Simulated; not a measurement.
**Run report: Ru, single-point calculation**

The run: single-point calculation of Ru (4 atoms in the cell). Method and program: DFT, PBE, plane waves, PAW, no spin polarisation.

The structure derives from an entry of the Crystallography Open Database. Figures and captions count atoms from 1; the log counts them from 0 in places.

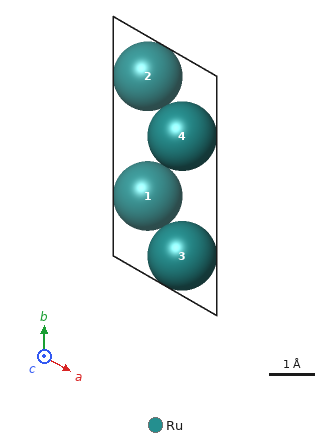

**Figure 1.** The input geometry (spheres-only view of the cell of the calculation, along the c axis; atoms are numbered from 1 in the order of the input).

Key numbers:

```json
{"quantity": "outcome", "value": "converged"}
{"quantity": "space group (tolerance 0.01 Å)", "value": "P6₃/mmc (194)"}
{"quantity": "electrons treated", "value": "64"}
{"quantity": "free energy", "value": "−23514.8329 eV"}
{"quantity": "Fermi energy", "value": "23.486 eV"}
{"quantity": "pressure", "value": "3.98 GPa"}
{"quantity": "largest force (length of the vector)", "value": "0.001 eV/Å"}
{"quantity": "hardware", "value": "1 thread of an x86-64 CPU, shared host"}
{"quantity": "wall time", "value": "6.4 s"}
{"quantity": "peak memory", "value": "0.43 GiB"}
```

Settings noted for this run: kpoints.mp_grid.grid set to [10, 5, 5] (from [8, 4, 4]).

Input file:
```yaml
crystal:
  lattice:
    - [2.70756445, 0.0, 0.0]
    - [-2.70756445, 4.68964403, 0.0]
    - [0.0, 0.0, 4.28749881]
  atoms:
    - { symbol: Ru, position: [0.3333, 0.33335, 0.25] }
    - { symbol: Ru, position: [0.3333, 0.83335, 0.25] }
    - { symbol: Ru, position: [0.6666, 0.16665, 0.75] }
    - { symbol: Ru, position: [0.6666, 0.66665, 0.75] }
  symmetry: { tolerance: 0.0003 }
kpoints:
  mp_grid: { grid: [10, 5, 5], shift: [0, 0, 0] }
magnetization:
  spin_polarized: false
scf:
  occupations: { method: fermi_dirac, width: 0.1233 }
hamiltonian:
  pseudopotentials: { kind: paw }
  xc: pbe
basis:
  ecutwfc: 420
output:
  forces: true
  stress: true
  eigenvalues: true
  write_density: true
  write_potential: true
  elf: true
  volumetric_format: npy
```

Launch command:
```bash
dft run input.yaml --threads 1 --pin off --max-ram 2560MiB --backend cpu --events-out ev --progress --plain --runs-dir out
```

What the program printed:
```
band count auto-derived: 40 (N_el = 64.0; filled up to band 32; 39 by the electrons, moments and atoms)
Engine: dft, x86_64-unknown-linux-gnu
Pseudopotentials: kind: paw
Pseudopotential: Ru, paw, valence charge 16, recommended cutoff 420 eV (normal), Ru.paw
Functional definition: PBE
  parameter kappa = 0.804
  parameter beta = 0.06672455060314922
  exchange = pbe_x(kappa = kappa, mu = beta*pi^2/3)
  correlation = pbe_c(beta = beta)
Crystal: 4 atoms, lattice volume = 54.441 Å³
Basis set: ecut = 420 eV, 1057 PW (Γ), exchange–correlation on 40×80×60 points (8 copies of the dense FFT grid, shifted against one another)
Bands: 40, of which v1, the nominal top of the filled ones, is band 32 counted from 1 (31 counted from 0)
Symmetry: 16 space group operations
Space group: P63/mmc (ITA 194), of the structure as read, at distance tolerance 1.1e-3 Å
k-points: 54 of 250
Non-local potential: Ru, projectors of the file, l = 0: 3, l = 1: 2, l = 2: 2, l = 3: 1
PAW form: soft (Blöchl's): semilocal exchange-correlation on the pseudo side does not see the compensation charge
PAW one-centre angular grid: Ru, 590 points (default); XC on 64 Gauss nodes
Initial density: superposition of atomic densities (neutral atoms: chi_scale 0, normalization atom), corrected by the library's trained network
Initial wavefunctions: pseudopotential atomic-orbital guess
Functional: x = pbe(κ = 0.804, μ = 0.2195149727645171), c = pbe(β = 0.06672455060314922)
SCF iter   1: F=—  HF=-23514.825131 eV  |F-HF|=—  |Δ(HF+E_count)|=         —  Δρ=6.32e-3  dr2=4.31e-3  ethr=1.77e-3  ⟨swp⟩=5.1  Hψ=7292  notcnv=0
preconditioner: auto → Kerker (q_TF=auto, 2.803 Å⁻¹)  [metal: Δε(μ)=0.023 eV  Ē_g=5.804 eV  σ=0.123 eV  W_gap=0.05  n_scr=20 (ndim 8)  ℏωp=28.5 eV  f_vac=0.000  D(μ)=3.87/eV (n_scr^D=42)]
SCF iter   2: F=—  HF=-23514.830801 eV  |F-HF|=—  |Δ(HF+E_count)|=   5.67e-3  Δρ=3.74e-3  dr2=1.58e-3  ethr=6.74e-6  ⟨swp⟩=2.0  Hψ=3903  notcnv=0
SCF iter   3: F=—  HF=-23514.832977 eV  |F-HF|=—  |Δ(HF+E_count)|=   2.18e-3  Δρ=2.41e-4  dr2=9.64e-6  ethr=2.47e-6  ⟨swp⟩=2.0  Hψ=2918  notcnv=0
SCF iter   4: F=—  HF=-23514.832911 eV  |F-HF|=—  |Δ(HF+E_count)|=   6.55e-5  Δρ=9.93e-5  dr2=2.08e-6  ethr=1.51e-8  ⟨swp⟩=2.1  Hψ=3801  notcnv=0
iter 5 did not close the SCF: its close was put off for the readings that it lacked (scf_convergence_deferred on its scf_iter line)
SCF iter   5: F=-23514.832912 eV  HF=-23514.832912 eV  |F-HF|=8.74e-9  |Δ(HF+E_count)|=   6.79e-7  Δρ=1.08e-5  dr2=4.75e-8  ethr=3.25e-9  ⟨swp⟩=2.7  Hψ=3940  notcnv=0
SCF iter   6: F=-23514.832912 eV  HF=-23514.832912 eV  |F-HF|=6.22e-10  |Δ(HF+E_count)|=   4.17e-9  Δρ=2.74e-6  dr2=2.28e-9  ethr=7.42e-11  ⟨swp⟩=5.4  Hψ=12116  notcnv=0
SCF 1 converged in 6 iterations: F = -23514.832912 eV  dr2 = 2.28e-9
  greatest PAW one-centre occupation: 0.998 electrons in one spin orbital (limit 2), on the Ru atom at site 3 (counted from 0), in its partial waves of l = 0
SCF converged after 6 iterations
Free energy (F): -23514.832912 eV
Harris-Foulkes:  -23514.832912 eV  (|F-HF|=6.22e-10)
Internal energy: -23514.649109 eV  (E = F + TS)
E sigma→0 (E₀):  -23514.741010 eV
Entropy (-TS):   -0.183803 eV (-45.951 meV/atom)
Fermi energy:    23.486427 eV
--- Per-component energies (eV) ---
  E_band       = -215.900350
  E_kinetic    = 2057.441030
  E_local      = -5041.390057  (includes V_loc(G=0)·N_el)
  E_nonlocal   = 1371.909826
  E_hartree    = 1620.082723
  E_xc         = -762.728079
  E_vxc        = -957.645325  (∫ρ·V_xc dr)
  E_paw        = -13842.768246  (= ΣΔE_a)
  E_vpaw       = -886.383170  (= ΣTr[D̂ρ^β])
  E_aug_tail   = -0.000775  (compensation charges beyond the density's cutoff)
  E_ewald      = -8917.195530
  E_smearing   = -0.183803  (= −TS)
  E_closure    = -0.000000  (closes the sum)
  Σ components = -23514.832912   (vs F -23514.832912, Δ=0.00e0)
--- Forces (eV/Å), atoms counted from 1 ---
  atom   1  Ru     0.00000000    -0.00109887     0.00000000
  atom   2  Ru     0.00000000    -0.00109887     0.00000000
  atom   3  Ru    -0.00000000     0.00109887     0.00000000
  atom   4  Ru    -0.00000000     0.00109887     0.00000000
  max |Σ_I F_I| component: 3.47e-18 eV/Å
--- Stress (GPa, compression-positive) ---
        5.062742      -0.000000       0.000000
       -0.000000       5.067633       0.000000
        0.000000       0.000000       1.807953
  P = ⅓ Tr σ = 3.9794 GPa (39.794 kbar)
--- Band table (eV; the first three rows and the last of 54) ---
  k-point 0: bands = ["-49.6723", "-49.4993", "-49.4696", "-49.4329", "-20.1598", "-19.9707", "-19.7812", "-19.6807", "-19.4568", "-19.3127", "-19.2268", "-19.2267", "-19.1770", "-19.0581", "-19.0581", "-19.0236", "15.4821", "17.2690", "17.3246", "17.9650", "18.0964", "20.4539", "20.8691", "20.8693", "21.0341", "21.3806", "21.5468", "21.5471", "21.6648", "21.9337", "22.0738", "22.0748", "24.6348", "24.6358", "24.7326", "24.8832", "25.2974", "25.3618", "27.5109", "29.5675"]
  k-point 1: bands = ["-49.6532", "-49.4930", "-49.4893", "-49.4393", "-20.0558", "-20.0392", "-19.8678", "-19.5563", "-19.4306", "-19.2766", "-19.2108", "-19.2107", "-19.2043", "-19.1371", "-19.0743", "-19.0743", "15.9172", "17.2824", "17.4056", "17.5134", "19.0660", "19.6759", "20.6808", "20.6809", "20.7886", "20.8300", "21.3079", "21.3082", "21.9463", "22.6043", "22.6052", "23.4364", "23.6718", "24.5404", "24.6320", "24.6327", "25.0490", "25.2666", "26.7720", "29.0930"]
  k-point 2: bands = ["-49.6030", "-49.5404", "-49.4764", "-49.4558", "-20.0769", "-20.0076", "-19.7793", "-19.4287", "-19.3749", "-19.3614", "-19.2750", "-19.2717", "-19.1688", "-19.1688", "-19.1167", "-19.1167", "16.9621", "17.2116", "17.5726", "17.6582", "18.7648", "19.2042", "20.5561", "20.6124", "20.6124", "20.8712", "20.8714", "21.3695", "21.7425", "22.9500", "23.1396", "23.5590", "23.5596", "24.3361", "24.3362", "24.9362", "25.0869", "25.1855", "25.8404", "27.7484"]
  k-point 53: bands = ["-49.4765", "-49.4765", "-49.4557", "-49.4557", "-19.9625", "-19.9625", "-19.9156", "-19.9156", "-19.5452", "-19.5452", "-19.4665", "-19.4665", "-19.2835", "-19.2835", "-19.2075", "-19.2075", "18.0240", "18.0240", "18.4287", "18.4287", "19.2489", "19.2489", "20.0268", "20.0268", "20.4340", "20.4340", "21.3291", "21.3291", "22.0912", "22.0912", "22.6672", "22.6672", "24.6239", "24.6239", "25.3417", "25.3417", "27.9401", "27.9401", "29.2025", "29.2025"]
```

File rho_z.tsv:
```
# z_ang	rho[e/angstrom^3]
# format = dft-planar-average/11
# lattice	2.707564450	0.000000000	0.000000000
# lattice	-2.707564450	4.689644030	0.000000000
# lattice	0.000000000	0.000000000	4.287498810
# sites	4
# site	44	-0.000135378	1.563292837	1.071874702
# site	44	-1.353917603	3.908114852	1.071874702
# site	44	1.353646847	0.781529178	3.215624108
# site	44	-0.000135378	3.126351193	3.215624108
0.000000	3.667704e-1
0.142917	3.982015e-1
0.285833	5.191944e-1
0.428750	7.775814e-1
0.571667	1.170870e0
0.714583	1.614034e0
0.857500	1.978868e0
1.000416	2.174819e0
1.143333	2.174819e0
1.286250	1.978868e0
1.429166	1.614034e0
1.572083	1.170870e0
1.715000	7.775814e-1
1.857916	5.191944e-1
2.000833	3.982015e-1
2.143749	3.667704e-1
2.286666	3.982015e-1
2.429583	5.191944e-1
2.572499	7.775814e-1
2.715416	1.170870e0
2.858333	1.614034e0
3.001249	1.978868e0
3.144166	2.174819e0
3.287082	2.174819e0
3.429999	1.978868e0
3.572916	1.614034e0
3.715832	1.170870e0
3.858749	7.775814e-1
4.001666	5.191944e-1
4.144582	3.982015e-1
```

File v_z.tsv:
```
# z_ang	v_es[eV]	v_tot[eV]
# format = dft-planar-average/11
# xc	pbe
# density_cutoff_ev	1680
# datasets	Ru=:simpson_from_first_knot:soft
# lattice	2.707564450	0.000000000	0.000000000
# lattice	-2.707564450	4.689644030	0.000000000
# lattice	0.000000000	0.000000000	4.287498810
# sites	4
# site	44	-0.000135378	1.563292837	1.071874702
# site	44	-1.353917603	3.908114852	1.071874702
# site	44	1.353646847	0.781529178	3.215624108
# site	44	-0.000135378	3.126351193	3.215624108
0.000000	2.157777e1	1.030805e1
0.142917	2.081785e1	9.321774e0
0.285833	1.815240e1	6.000215e0
0.428750	1.352993e1	3.810209e-1
0.571667	7.804071e0	-6.468625e0
0.714583	2.161694e0	-1.311501e1
0.857500	-2.314097e0	-1.830541e1
1.000416	-4.795624e0	-2.114244e1
1.143333	-4.795624e0	-2.114244e1
1.286250	-2.314097e0	-1.830541e1
1.429166	2.161694e0	-1.311501e1
1.572083	7.804071e0	-6.468625e0
1.715000	1.352993e1	3.810209e-1
1.857916	1.815240e1	6.000215e0
2.000833	2.081785e1	9.321774e0
2.143749	2.157777e1	1.030805e1
2.286666	2.081785e1	9.321774e0
2.429583	1.815240e1	6.000215e0
2.572499	1.352993e1	3.810209e-1
2.715416	7.804071e0	-6.468625e0
2.858333	2.161694e0	-1.311501e1
3.001249	-2.314097e0	-1.830541e1
3.144166	-4.795624e0	-2.114244e1
3.287082	-4.795624e0	-2.114244e1
3.429999	-2.314097e0	-1.830541e1
3.572916	2.161694e0	-1.311501e1
3.715832	7.804071e0	-6.468625e0
3.858749	1.352993e1	3.810209e-1
4.001666	1.815240e1	6.000215e0
4.144582	2.081785e1	9.321774e0
```

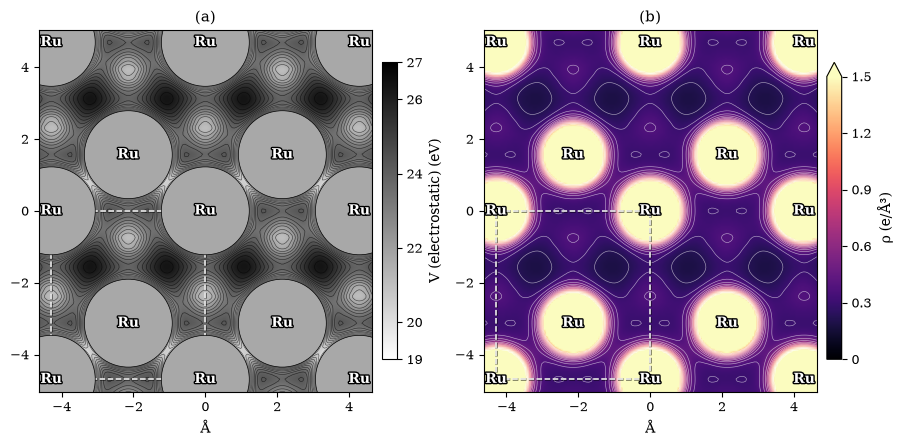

**Figure 2.** (a) electrostatic potential energy of an electron; (b) valence pseudo-density on the (11̄0) plane of the calculation cell. Grey discs, where drawn, cover atomic cores. Atoms in the plane: Ru. Ru–Ru (2.65 Å): the density is about 0.43 e/Å³ at the midpoint. Away from the nuclei the density in this plane falls to 0.19 e/Å³ at its lowest. Outside the cores the potential energy rises away from the atoms and is highest about 1.9 Å from the nearest atoms; outside the discs it spans about 6 eV, and its zero is arbitrary. In a PAW calculation such maps are meaningful between the atoms, not at the nuclei.

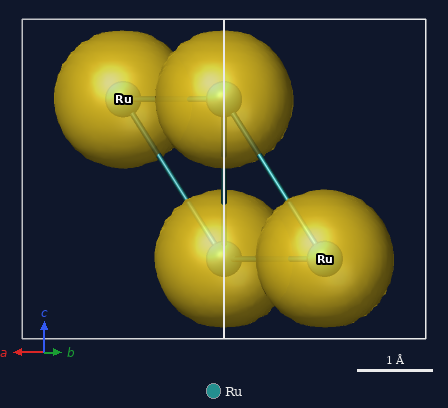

**Figure 3.** Isosurface of the valence electron density at 1 e/Å³ (yellow), seen along [110]. Sticks mark near contacts. The outline is the calculation cell. At this value the density breaks into separate islands; it holds about 75 % of the electrons treated as valence (semicore included). It is pinched off along the Ru–Ru (2.65 Å) and Ru–Ru (2.71 Å) contacts. On the grid the lowest density along these lines, outside the cores, is 0.43 e/Å³ (Ru–Ru, 2.65 Å) and 0.38 e/Å³ (Ru–Ru, 2.71 Å).
